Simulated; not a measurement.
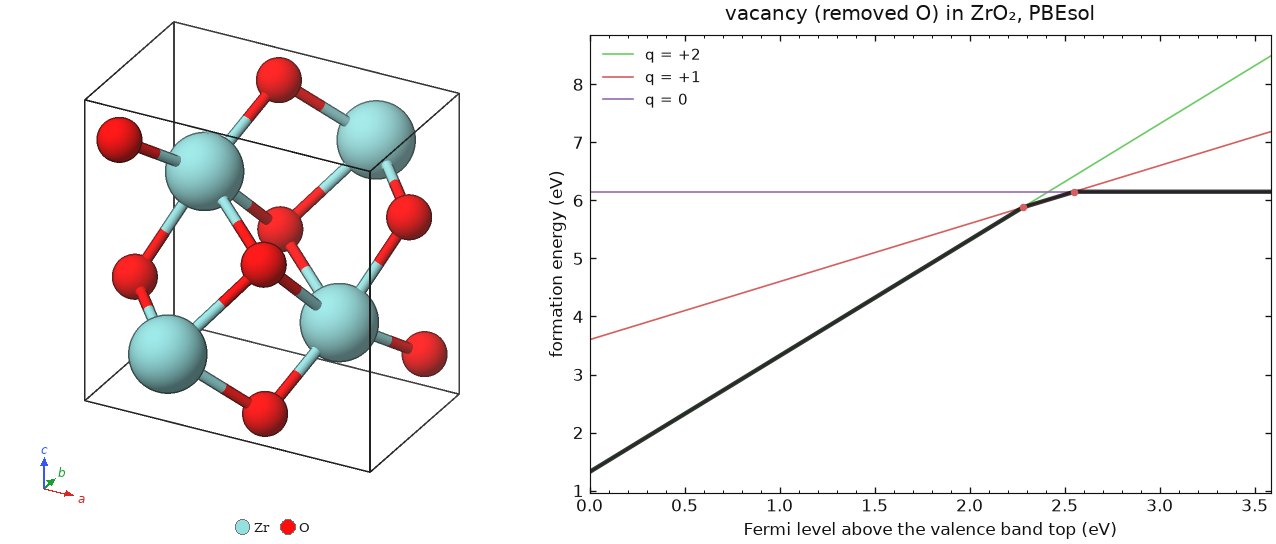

**Figure.** Formation energy of each charge state against the Fermi level for vacancy (removed O) in ZrO₂. The thick line follows the lowest charge state; the axis spans the host's computed gap. The cell is drawn beside the plot.

The stable charge changes at 2.28 eV (+2/+1) and 2.55 eV (+1/0) above the valence band top. Of the charges run, the lowest is +2 at the valence band top, +2 at mid-gap and 0 at the conduction band bottom, 3.59 eV higher. With the Fermi level at mid-gap the formation energy is 4.9 eV against the elements' standard states.

Computed with an electronic-structure code: charge states of a point defect in a periodic supercell, each relaxed, energies over the elements' standard states with the Fermi level at the host's valence band top, point-charge and potential alignment terms added, no band filling term, levels over that top; plane waves with PAW datasets; energies extrapolated to zero smearing. Level: PBEsol, allowed.

- host atoms in supercell: 48
- wave cutoff: 420 eV
- k mesh: 2×2×2
- occupations: Gaussian
- smearing width: 0.01 eV
- k shift: (0.5, 0.5, 0.5) (mesh steps)
- start displacement: 0 Å
- defect kind: vacancy
- removed element: O
- defect place: (0.5514, 0.2577, 0.0203) (fraction of the host cell vector)
- host gap: 3.588 eV
- static dielectric xx yy zz: (23.22, 21.39, 17.04)

Starting cell:
```yaml
crystal:
  lattice:
    - [5.12820, 0.00000, -0.00740]
    - [0.00000, 5.21130, 0.00000]
    - [-0.87700, 0.00000, 5.22230]
  atoms:
    - { symbol: Zr, position: [0.72280, 0.95680, 0.79060] }
    - { symbol: Zr, position: [0.72280, 0.54320, 0.29060] }
    - { symbol: Zr, position: [0.27720, 0.45680, 0.70940] }
    - { symbol: Zr, position: [0.27720, 0.04320, 0.20940] }
    - { symbol: O, position: [0.07000, 0.16340, 0.84120] }
    - { symbol: O, position: [0.07000, 0.33660, 0.34120] }
    - { symbol: O, position: [0.55140, 0.25770, 0.02030] }
    - { symbol: O, position: [0.44860, 0.75770, 0.47970] }
    - { symbol: O, position: [0.55140, 0.24230, 0.52030] }
    - { symbol: O, position: [0.44860, 0.74230, 0.97970] }
    - { symbol: O, position: [0.93000, 0.66340, 0.65880] }
    - { symbol: O, position: [0.93000, 0.83660, 0.15880] }
```

Note: charged cell in a neutralising background; coarse k mesh; potential alignment in doubt; small supercell; symmetry that the supercell leaves at the site kept.

Wall time of the runs: PBEsol single point (48 atoms), 12 s; PBEsol relaxation (3 runs, 47 atoms), 2.5 to 6.5 min each. They ran on 4 threads of Arm Neoverse V2. Launch command: `dft run input.yaml --threads 4 --pin off --max-ram 10240MiB --backend cpu --events-out ev --progress --plain --runs-dir out`. Each time covers all that its run computed. The machines were shared, and the program was a development build.
